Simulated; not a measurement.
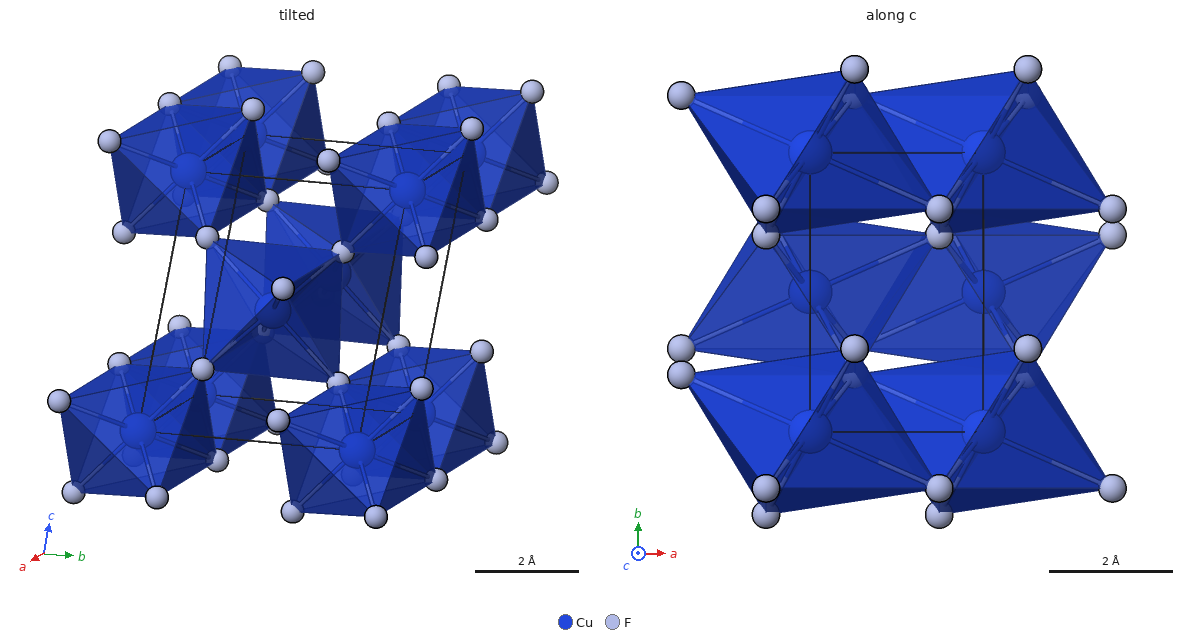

Polyhedral representation of a periodic structure, projected slightly off an axis and along the c axis. Thin lines show the conventional unit cell, with boundary atoms drawn in all their periodic places. Some atoms of the next cells are drawn as well.

Size of the cell: a = 3.309 Å, b = 4.569 Å, c = 5.362 Å, α = 90.00°, β = 121.11°, γ = 90.00°.

Treated as bonds: Cu–F up to 2.42 Å (cut-off distances).

The composition is CuF2.

Q: Which of the 230 space groups is it?

A: P2_1/c (No. 14), with Cu on 2a and F on 4e.

Q: What is the topology of the bonding, in broad terms?

A: The bonds build a three-dimensional framework.

Q: State the type of polyhedra and their mode of sharing.

A: The polyhedra are CuF6 octahedra; they share corners and edges.

It goes back to a structure as deposited in the Crystallography Open Database. Earlier steps of the study may have refined or changed the cell and positions. A calculation with the program used it as input.

Time and hardware: the run behind this (6 atoms in its input) took 22 s of wall time on 2 threads (processor not recorded). The program was a development build.
